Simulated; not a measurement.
# Two runs on Al2Ru

System: Al2Ru (3 atoms in the cell).
Method of run A: DFT PBE, scalar-relativistic, plane waves, PAW, no spin polarisation.

The structure derives from a Materials Project entry. Text and figures count atoms from 1; the logs count them from 0 in places.

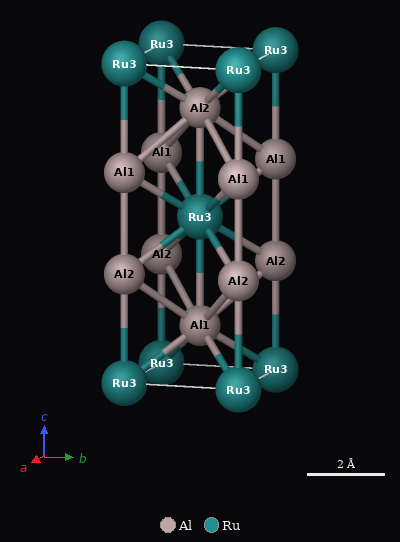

Figure 1. The structure as given in the input (ball-and-stick view of the cell 2 times as large as that of the calculation, set on its symmetry axes, seen slightly off an axis; atoms are numbered from 1 in the order of the input).

**The input, run A**
```yaml
crystal:
  lattice:
    - [-1.56042162, 1.56042162, 4.22180559]
    - [1.56042162, -1.56042162, 4.22180559]
    - [1.56042162, 1.56042162, -4.22180559]
  atoms:
    - { symbol: Al, position: [0.65920219, 0.65920219, 0.0] }
    - { symbol: Al, position: [0.34079781, 0.34079781, 0.0] }
    - { symbol: Ru, position: [0.0, 0.0, 0.0] }
basis:
  ecutwfc: 420
  fft_grid_basis: typed
kpoints:
  mp_grid: { grid: [16, 16, 16] }
hamiltonian:
  xc: pbe
scf:
  occupations: { method: gaussian, width: 0.05 }
output:
  forces: true
  stress: true
  eigenvalues: true
  bader: true
  write_density: true
  volumetric_format: npy
  elf: true
```

Command:
```bash
dft run input.yaml --threads 1 --pin off --max-ram 2560MiB --backend cpu --events-out ev --progress --plain --runs-dir out
```

Hardware: 1 thread of Intel Xeon (Sapphire Rapids), 64 GiB of memory available, shared host.

**Output, shortened to warnings, some set-up lines, iterations and results (run A)**
```
Basis set: ecut = 420 eV, 795 PW (Γ), exchange–correlation on 64×64×64 points (8 copies of the dense FFT grid, shifted against one another)
Symmetry: 16 space group operations
k-points: 349 of 4096
Initial density: superposition of atomic densities (neutral atoms: chi_scale 0, normalization atom), corrected by the library's trained network
[...]
SCF iter   1: F=—  HF=-6955.671549 eV  |F-HF|=—  |Δ(HF+E_count)|=         —  Δρ=5.74e-3  dr2=1.76e-2  ethr=1.77e-3  ⟨swp⟩=5.4  Hψ=28489  notcnv=0
SCF iter   2: F=—  HF=-6955.668066 eV  |F-HF|=—  |Δ(HF+E_count)|=   3.48e-3  Δρ=1.89e-3  dr2=1.21e-3  ethr=8.00e-5  ⟨swp⟩=1.4  Hψ=8362  notcnv=0
SCF iter   3: F=—  HF=-6955.667923 eV  |F-HF|=—  |Δ(HF+E_count)|=   1.44e-4  Δρ=4.30e-4  dr2=4.14e-5  ethr=5.52e-6  ⟨swp⟩=2.4  Hψ=7806  notcnv=0
SCF iter   4: F=—  HF=-6955.667917 eV  |F-HF|=—  |Δ(HF+E_count)|=   5.75e-6  Δρ=6.70e-5  dr2=1.39e-6  ethr=1.88e-7  ⟨swp⟩=1.9  Hψ=7230  notcnv=0
SCF iter   5: F=-6955.667917 eV  HF=-6955.667917 eV  |F-HF|=1.73e-9  |Δ(HF+E_count)|=   9.35e-9  Δρ=1.37e-5  dr2=3.42e-8  ethr=6.30e-9  ⟨swp⟩=2.2  Hψ=7766  notcnv=0
SCF iter   6: F=-6955.667917 eV  HF=-6955.667917 eV  |F-HF|=1.67e-10  |Δ(HF+E_count)|=   7.83e-9  Δρ=3.53e-6  dr2=2.61e-9  ethr=1.56e-10  ⟨swp⟩=2.0  Hψ=18240  notcnv=0
SCF 1 converged in 6 iterations: F = -6955.667917 eV  dr2 = 2.61e-9
SCF converged after 6 iterations
Free energy (F): -6955.667917 eV
Harris-Foulkes:  -6955.667917 eV  (|F-HF|=1.67e-10)
Internal energy: -6955.667645 eV  (E = F + TS)
E sigma→0 (E₀):  -6955.667781 eV
Entropy (-TS):   -0.000271 eV (-0.090 meV/atom)
Fermi energy:    14.144461 eV
--- Per-component energies (eV) ---
  E_band       = -143.999510
  E_kinetic    = 566.755652
  E_local      = -2143.707338  (includes V_loc(G=0)·N_el)
  E_nonlocal   = 364.024244
  E_hartree    = 799.981392
  E_xc         = -272.977672
  E_vxc        = -301.025369  (∫ρ·V_xc dr)
  E_paw        = -4396.360142  (= ΣΔE_a)
  E_vpaw       = -230.011122  (= ΣTr[D̂ρ^β])
  E_aug_tail   = -0.000176  (compensation charges beyond the density's cutoff)
  E_ewald      = -1873.383606
  E_smearing   = -0.000271  (= −TS)
  E_closure    = -0.000000  (closes the sum)
  Σ components = -6955.667917   (vs F -6955.667917, Δ=0.00e0)
--- Forces (eV/Å), atoms counted from 1 ---
  atom   1  Al     0.00000000     0.00000000     0.05670137
  atom   2  Al     0.00000000     0.00000000    -0.05670137
  atom   3  Ru     0.00000000     0.00000000     0.00000000
  max |Σ_I F_I| component: 2.78e-17 eV/Å
--- Stress (GPa, compression-positive) ---
        4.274234      -0.000000       0.000000
       -0.000000       4.274234       0.000000
       -0.000000      -0.000000       3.421322
  P = ⅓ Tr σ = 3.9899 GPa (39.899 kbar)
--- Bader charges: 3 sites ---
  site symbol  charge [e]  shift [e]
     0     Al      1.4739     0.0006
     1     Al      1.4739     0.0006
     2     Ru     -2.9479     0.0013
  estimated error of the sums over rays = 4.6e-4 e
```

Run B used a changed input.

**The two runs side by side**

| quantity | run A | run B |
| --- | --- | --- |
| outcome | converged | converged |
| free energy per atom (eV) | −2318.5560 | −2318.5523 |
| gap on the mesh (eV) | 0.00 | 0.00 |
| pressure (GPa) | 3.99 | 4.14 |
| largest force (eV/Å) | 0.057 | 0.442 |
| SCF iterations | 6 | 6 |
| irreducible k-points | 349 | 2052 |
| plane waves at Γ | 795 | 795 |
| wall time (shared host) | 40 s | 2 min |

Which change of the input explains these differences?

The change (lines with − go, lines with + come):
```diff
-    - { symbol: Ru, position: [0.0, 0.0, 0.0] }
+    - { symbol: Ru, position: [0.0139539226, -0.004226953, 0.0028141534] }
-  elf: true
```

With the same functional and potentials, run B lies 3.7 meV per atom higher. The largest force goes from 0.057 to 0.442 eV/Å. The number of SCF iterations is the same. The irreducible k-points go from 349 to 2052. On the same kind of shared host run B took about 3 times as long.

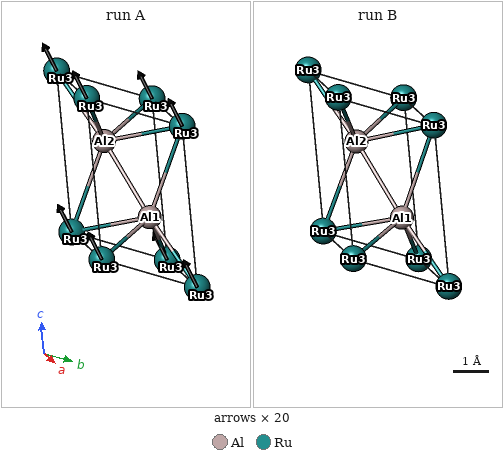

Figure 2. The two input geometries at one scale (ball-and-stick view of the reduced cell, seen slightly off an axis). The black arrows on the first give the shifts of the atoms relative to the cell, magnified 20 times. The atom that moves furthest is Ru3 (0.050 Å). Al stays in place. The lattice vectors keep their values. Among the contacts that change: Al2–Ru3 2.584 → 2.633 Å, Al1–Ru3 2.584 → 2.535 Å.

**Output, shortened to warnings, some set-up lines, iterations and results (run B)**
```
Basis set: ecut = 420 eV, 795 PW (Γ), exchange–correlation on 64×64×64 points (8 copies of the dense FFT grid, shifted against one another)
Symmetry: 1 space group operations
k-points: 2052 of 4096 (time reversal used)
Initial density: superposition of atomic densities (neutral atoms: chi_scale 0, normalization atom), corrected by the library's trained network
[...]
SCF iter   1: F=—  HF=-6955.660540 eV  |F-HF|=—  |Δ(HF+E_count)|=         —  Δρ=5.75e-3  dr2=1.76e-2  ethr=1.77e-3  ⟨swp⟩=5.4  Hψ=167809  notcnv=0
SCF iter   2: F=—  HF=-6955.657052 eV  |F-HF|=—  |Δ(HF+E_count)|=   3.49e-3  Δρ=1.89e-3  dr2=1.22e-3  ethr=8.01e-5  ⟨swp⟩=1.4  Hψ=48837  notcnv=0
SCF iter   3: F=—  HF=-6955.656905 eV  |F-HF|=—  |Δ(HF+E_count)|=   1.47e-4  Δρ=4.33e-4  dr2=4.32e-5  ethr=5.55e-6  ⟨swp⟩=2.4  Hψ=46616  notcnv=0
SCF iter   4: F=—  HF=-6955.656900 eV  |F-HF|=—  |Δ(HF+E_count)|=   5.55e-6  Δρ=8.00e-5  dr2=3.34e-6  ethr=1.96e-7  ⟨swp⟩=2.4  Hψ=47700  notcnv=0
SCF iter   5: F=—  HF=-6955.656899 eV  |F-HF|=—  |Δ(HF+E_count)|=   4.63e-7  Δρ=2.30e-5  dr2=3.20e-7  ethr=1.52e-8  ⟨swp⟩=2.0  Hψ=44049  notcnv=0
SCF iter   6: F=-6955.656899 eV  HF=-6955.656899 eV  |F-HF|=4.79e-9  |Δ(HF+E_count)|=   6.36e-8  Δρ=8.18e-6  dr2=9.54e-9  ethr=4.55e-10  ⟨swp⟩=4.6  Hψ=119084  notcnv=0
SCF 1 converged in 6 iterations: F = -6955.656899 eV  dr2 = 9.54e-9
SCF converged after 6 iterations
Free energy (F): -6955.656899 eV
Harris-Foulkes:  -6955.656899 eV  (|F-HF|=4.79e-9)
Internal energy: -6955.656626 eV  (E = F + TS)
E sigma→0 (E₀):  -6955.656763 eV
Entropy (-TS):   -0.000273 eV (-0.091 meV/atom)
Fermi energy:    14.144367 eV
--- Per-component energies (eV) ---
  E_band       = -144.010607
  E_kinetic    = 566.801350
  E_local      = -2144.081940  (includes V_loc(G=0)·N_el)
  E_nonlocal   = 364.046943
  E_hartree    = 800.143156
  E_xc         = -272.988666
  E_vxc        = -301.039218  (∫ρ·V_xc dr)
  E_paw        = -4396.370400  (= ΣΔE_a)
  E_vpaw       = -230.023941  (= ΣTr[D̂ρ^β])
  E_aug_tail   = -0.000177  (compensation charges beyond the density's cutoff)
  E_ewald      = -1873.206893
  E_smearing   = -0.000273  (= −TS)
  E_closure    = -0.000000  (closes the sum)
  Σ components = -6955.656899   (vs F -6955.656899, Δ=0.00e0)
--- Forces (eV/Å), atoms counted from 1 ---
  atom   1  Al    -0.11738908     0.16009789     0.18948389
  atom   2  Al    -0.09960452     0.13584422     0.05684028
  atom   3  Ru     0.21698522    -0.29593071    -0.24629693
  max |Σ_I F_I| component: 2.72e-5 eV/Å
--- Stress (GPa, compression-positive) ---
        4.427853      -0.100696      -0.072392
       -0.100696       4.408052       0.098726
       -0.072392       0.098726       3.577132
  P = ⅓ Tr σ = 4.1377 GPa (41.377 kbar)
--- Bader charges: 3 sites ---
  site symbol  charge [e]  shift [e]
     0     Al      1.4856     0.0006
     1     Al      1.4685     0.0007
     2     Ru     -2.9541     0.0013
  estimated error of the sums over rays = 6.2e-4 e
```
